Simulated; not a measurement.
# BaTiO3: one change and its effect

System: BaTiO3 (Pm-3m, 5 atoms in the cell).
Method of run 1: DFT with r2SCAN, PAW plane waves, no spin polarisation.

The structure derives from an entry of the Crystallography Open Database. Text and figures count atoms from 1; the logs count them from 0 in places.

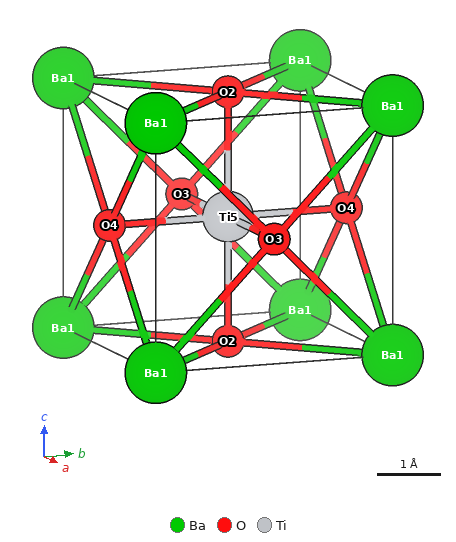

The starting structure (ball-and-stick view of the cell of the calculation, seen slightly off an axis; atoms are numbered from 1 in the order of the input).

**Input file, run 1**
```yaml
crystal:
  lattice:
    - [4.07203111, 0.0, 0.0]
    - [0.0, 4.07203111, 0.0]
    - [0.0, 0.0, 4.07203111]
  atoms:
    - { symbol: Ba, position: [0.0, 0.0, 0.0] }
    - { symbol: O, position: [0.5, 0.5, 0.0] }
    - { symbol: O, position: [0.0, 0.5, 0.5] }
    - { symbol: O, position: [0.5, 0.0, 0.5] }
    - { symbol: Ti, position: [0.5, 0.5, 0.5] }
  symmetry: { tolerance: 0.0003 }
kpoints:
  mp_grid: { grid: [5, 5, 5], shift: [0, 0, 0] }
magnetization:
  spin_polarized: false
scf:
  occupations: { method: fermi_dirac }
hamiltonian:
  pseudopotentials: { kind: paw }
  xc: r2scan
basis:
  ecutwfc: 500
output:
  forces: true
  stress: true
  eigenvalues: true
relax:
  max_steps: 40
  cell: {}
```

Launched with:
```bash
dft run input.yaml --threads 1 --pin off --max-ram 2560MiB --backend cpu --events-out ev --progress --plain --runs-dir out
```

Hardware: 1 thread of Intel Xeon (Granite Rapids), 176 GiB of memory available, shared host.

**Output, shortened to warnings, some set-up lines, iterations and results (run 1)**
```
Basis set: ecut = 500 eV, 1743 PW (Γ), exchange–correlation on 120×120×120 points (64 copies of the dense FFT grid, shifted against one another)
Symmetry: 48 space group operations
k-points: 10 of 125
Initial density: superposition of atomic densities (neutral atoms: chi_scale 0, normalization atom), corrected by the library's trained network
[...]
SCF iter   1: F=—  HF=-10183.604692 eV  |F-HF|=—  |Δ(HF+E_count)|=         —  Δρ=2.24e-2  dr2=4.41e-1  dr2_τ=2.22e-1  ethr=1.77e-3  ⟨swp⟩=5.5  Hψ=1196  notcnv=0
SCF iter   2: F=—  HF=-10183.687417 eV  |F-HF|=—  |Δ(HF+E_count)|=   8.27e-2  Δρ=1.29e-2  dr2=7.70e-2  dr2_τ=2.62e-2  ethr=1.10e-3  ⟨swp⟩=2.9  Hψ=512  notcnv=0  defer=2
SCF iter   3: F=—  HF=-10183.676934 eV  |F-HF|=—  |Δ(HF+E_count)|=   1.05e-2  Δρ=3.69e-3  dr2=6.76e-3  dr2_τ=4.56e-4  ethr=1.92e-4  ⟨swp⟩=2.0  Hψ=385  notcnv=0  defer=2
SCF iter   4: F=—  HF=-10183.675942 eV  |F-HF|=—  |Δ(HF+E_count)|=   9.92e-4  Δρ=1.66e-3  dr2=1.44e-3  dr2_τ=2.08e-4  ethr=1.69e-5  ⟨swp⟩=2.1  Hψ=377  notcnv=0  defer=2
SCF iter   5: F=—  HF=-10183.675744 eV  |F-HF|=—  |Δ(HF+E_count)|=   1.98e-4  Δρ=3.48e-4  dr2=6.81e-5  dr2_τ=4.79e-6  ethr=3.59e-6  ⟨swp⟩=2.1  Hψ=378  notcnv=0  defer=2
[... 29 lines ...]
SCF iter   4: F=—  HF=-10183.791027 eV  |F-HF|=—  |Δ(HF+E_count)|=   1.06e-9  Δρ=2.87e-6  dr2=5.76e-9  dr2_τ=7.06e-10  ethr=6.41e-11  ⟨swp⟩=2.0  Hψ=400  notcnv=0
SCF iter   5: F=—  HF=-10183.791027 eV  |F-HF|=—  |Δ(HF+E_count)|=  5.02e-10  Δρ=7.61e-7  dr2=1.22e-10  dr2_τ=3.82e-11  ethr=1.44e-11  ⟨swp⟩=2.2  Hψ=435  notcnv=0
SCF iter   6: F=-10183.791027 eV  HF=-10183.791027 eV  |F-HF|=3.27e-11  |Δ(HF+E_count)|=  3.04e-10  Δρ=2.68e-7  dr2=3.83e-11  dr2_τ=4.63e-12  ethr=1.00e-12  ⟨swp⟩=4.1  Hψ=857 …
SCF 5 converged in 6 iterations: F = -10183.791027 eV  dr2 = 3.83e-11
relax step   5: F+E_penalty+E_count = -10183.79102715 eV  Δ(F+E_penalty+E_count) = +1.564e-3 eV  max|allowed force component| = 1.009e-29 eV/Å  Δτ_max = 0.0000 Å  P = +0.014 …
basis re-selected at this cell: Δ(F+E_penalty+E_count) = +1.564e-3 eV, ΔP = +0.016 GPa vs the last step (what re-selecting the basis moved, of the pressure what is left beyond the Pulay correction that the steps carried, after the strain that the cell walked since its last selection, with what the …
SCF converged after 6 iterations
Free energy (F): -10183.791027 eV
Harris-Foulkes:  -10183.791027 eV  (|F-HF|=3.27e-11)
Internal energy: -10183.791019 eV  (E = F + TS)
E sigma→0 (E₀):  -10183.791023 eV
Entropy (-TS):   -0.000009 eV (-0.002 meV/atom)
Fermi energy:    11.183399 eV
--- Per-component energies (eV) ---
  E_band       = -170.398245
  E_kinetic    = 974.016914
  E_local      = -2083.813051  (includes V_loc(G=0)·N_el)
  E_nonlocal   = 199.319239
  E_hartree    = 814.228939
  E_xc         = -475.517439
  E_vxc        = -604.449545  (∫ρ·V_xc dr)
  E_paw        = -6784.856514  (= ΣΔE_a)
  E_vpaw       = -320.647660  (= ΣTr[D̂ρ^β])
  E_aug_tail   = 0.002993  (compensation charges beyond the density's cutoff)
  E_vtau       = 36.714944  (kinetic-family band-sum trace: ∫τ·v_τ [+ j·A + Jᵃ·Aᵃ] dr)
  E_ewald      = -2826.893237
  E_core_change = -0.278864  (= ΣΔE_core)
  E_smearing   = -0.000009  (= −TS)
  E_closure    = 0.000000  (closes the sum)
  Σ components = -10183.791027   (vs F -10183.791027, Δ=0.00e0)
--- Forces (eV/Å), atoms counted from 1 ---
  atom   1  Ba     0.00000000     0.00000000    -0.00000000
  atom   2  O     -0.00000000     0.00000000    -0.00000000
  atom   3  O     -0.00000000     0.00000000    -0.00000000
  atom   4  O      0.00000000     0.00000000     0.00000000
  atom   5  Ti     0.00000000     0.00000000    -0.00000000
  max |Σ_I F_I| component: 4.95e-29 eV/Å
--- Stress (GPa, compression-positive) ---
        0.013996      -0.000000       0.000000
       -0.000000       0.013996       0.000000
        0.000000       0.000000       0.013996
  P = ⅓ Tr σ = 0.0140 GPa (0.140 kbar)
--- Relaxed structure (4 steps of the walk, 4 accepted, 1 SCFs on fresh bases) ---
  F+E_penalty+E_count = -10183.79102715 eV   max|allowed force component| = 1.009e-29 eV/Å   (the final SCF, on the basis selected at the relaxed cell)
  cell:  # Å, volume = 63.7111 Å³
    - [3.993972996263712, -2.287041808959842e-34, -1.2839532962581572e-34]
    - [-2.287041808959842e-34, 3.9939729962637114, 1.6049416203226965e-35]
[...]
```

The input of run 2 differs as follows (lines with − go, lines with + come):
```diff
+  hubbard: { sites: [{ species: Ti, l: d, u_eff: 2.0 }], double_counting: fll }
```

Predict how the results change.

The total energies belong to different models, so their difference says nothing on which is more stable or more accurate. The volume per atom goes from 12.74 to 12.79 Å³. The SCF takes 30 iterations over all geometry steps against 29. The two runs start from different initial densities, which also moves the count.

**Output, shortened to warnings, some set-up lines, iterations and results (run 2)**
```
Basis set: ecut = 500 eV, 1743 PW (Γ), exchange–correlation on 120×120×120 points (64 copies of the dense FFT grid, shifted against one another)
Symmetry: 48 space group operations
k-points: 10 of 125
Initial density: superposition of atomic densities (chi_scale 0.1, normalization cell, long waves kept (reshape's long-wave potential 0.00 eV rms))
[...]
SCF iter   1: F=—  HF=-10182.263176 eV  |F-HF|=—  |Δ(HF+E_count)|=         —  Δρ=6.23e-2  dr2=3.62e0  dr2_τ=2.74e-1  ethr=3.10e-3  ⟨swp⟩=6.0  Hψ=1254  notcnv=0
SCF iter   2: F=—  HF=-10181.979884 eV  |F-HF|=—  |Δ(HF+E_count)|=   2.83e-1  Δρ=3.24e-2  dr2=5.44e-1  dr2_τ=8.60e-2  ethr=3.10e-3  ⟨swp⟩=3.0  Hψ=616  notcnv=0  defer=3
SCF iter   3: F=—  HF=-10181.983361 eV  |F-HF|=—  |Δ(HF+E_count)|=   3.48e-3  Δρ=1.38e-2  dr2=1.65e-1  dr2_τ=1.32e-2  ethr=1.36e-3  ⟨swp⟩=2.5  Hψ=420  notcnv=0  defer=3
SCF iter   4: F=—  HF=-10181.982361 eV  |F-HF|=—  |Δ(HF+E_count)|=   1.00e-3  Δρ=6.66e-3  dr2=2.67e-2  dr2_τ=3.70e-3  ethr=4.12e-4  ⟨swp⟩=2.8  Hψ=446  notcnv=0  defer=3
SCF iter   5: F=—  HF=-10181.981108 eV  |F-HF|=—  |Δ(HF+E_count)|=   1.25e-3  Δρ=1.66e-3  dr2=1.92e-3  dr2_τ=1.68e-4  ethr=6.67e-5  ⟨swp⟩=2.5  Hψ=447  notcnv=0  defer=1
[... 30 lines ...]
SCF iter   4: F=—  HF=-10182.083217 eV  |F-HF|=—  |Δ(HF+E_count)|=   4.30e-9  Δρ=2.48e-6  dr2=3.46e-9  dr2_τ=6.51e-10  ethr=1.21e-10  ⟨swp⟩=2.0  Hψ=390  notcnv=0
SCF iter   5: F=—  HF=-10182.083217 eV  |F-HF|=—  |Δ(HF+E_count)|=  2.62e-10  Δρ=6.55e-7  dr2=1.00e-10  dr2_τ=2.71e-11  ethr=8.66e-12  ⟨swp⟩=3.0  Hψ=477  notcnv=0
SCF iter   6: F=-10182.083217 eV  HF=-10182.083217 eV  |F-HF|=1.82e-11  |Δ(HF+E_count)|=  2.58e-10  Δρ=1.75e-7  dr2=1.86e-11  dr2_τ=1.94e-12  ethr=1.00e-12  ⟨swp⟩=4.1  Hψ=887 …
SCF 5 converged in 6 iterations: F = -10182.083217 eV  dr2 = 1.86e-11
relax step   5: F+E_penalty+E_count = -10182.08321745 eV  Δ(F+E_penalty+E_count) = +1.477e-3 eV  max|allowed force component| = 1.862e-29 eV/Å  Δτ_max = 0.0000 Å  P = +0.014 …
basis re-selected at this cell: Δ(F+E_penalty+E_count) = +1.477e-3 eV, ΔP = +0.016 GPa vs the last step (what re-selecting the basis moved, of the pressure what is left beyond the Pulay correction that the steps carried, after the strain that the cell walked since its last selection, with what the …
SCF converged after 6 iterations
Free energy (F): -10182.083217 eV
Harris-Foulkes:  -10182.083217 eV  (|F-HF|=1.82e-11)
Internal energy: -10182.083214 eV  (E = F + TS)
E sigma→0 (E₀):  -10182.083216 eV
Entropy (-TS):   -0.000003 eV (-0.001 meV/atom)
Fermi energy:    11.328940 eV
--- Per-component energies (eV) ---
  E_band       = -173.636126
  E_kinetic    = 973.623691
  E_local      = -2084.802429  (includes V_loc(G=0)·N_el)
  E_nonlocal   = 198.547553
  E_hartree    = 812.816989
  E_xc         = -475.634467
  E_vxc        = -604.574542  (∫ρ·V_xc dr)
  E_hubbard    = 1.680223  (on-site DFT+U / exact-exchange correction)
  E_vhub       = 1.173614  (the Hubbard potential's part of the band-sum identity)
  E_paw        = -6784.436314  (= ΣΔE_a)
  E_vpaw       = -319.946446  (= ΣTr[D̂ρ^β])
  E_aug_tail   = 0.003051  (compensation charges beyond the density's cutoff)
  E_vtau       = 36.705405  (kinetic-family band-sum trace: ∫τ·v_τ [+ j·A + Jᵃ·Aᵃ] dr)
  E_ewald      = -2823.602648
  E_core_change = -0.278864  (= ΣΔE_core)
  E_smearing   = -0.000003  (= −TS)
  E_closure    = 0.000000  (closes the sum)
  Σ components = -10182.083217   (vs F -10182.083217, Δ=0.00e0)
--- Forces (eV/Å), atoms counted from 1 ---
  atom   1  Ba    -0.00000000    -0.00000000    -0.00000000
  atom   2  O      0.00000000    -0.00000000    -0.00000000
  atom   3  O     -0.00000000     0.00000000    -0.00000000
  atom   4  O     -0.00000000     0.00000000     0.00000000
  atom   5  Ti     0.00000000    -0.00000000    -0.00000000
  max |Σ_I F_I| component: 1.21e-29 eV/Å
--- Stress (GPa, compression-positive) ---
        0.013644       0.000000       0.000000
        0.000000       0.013644      -0.000000
        0.000000      -0.000000       0.013644
  P = ⅓ Tr σ = 0.0136 GPa (0.136 kbar)
Occupation matrices written to [file]
--- Relaxed structure (4 steps of the walk, 4 accepted, 1 SCFs on fresh bases) ---
[...]
```

**The two runs side by side**

```tsv
quantity	run 1	run 2
outcome	converged	converged
free energy per atom (eV)	−2036.7582	−2036.4166
pressure (GPa)	0.01	0.01
volume per atom (Å³)	12.74	12.79
largest force (eV/Å)	0.000	0.000
SCF iterations	29	30
irreducible k-points	10	10
wall time (shared host)	8.9 s	11 s
```
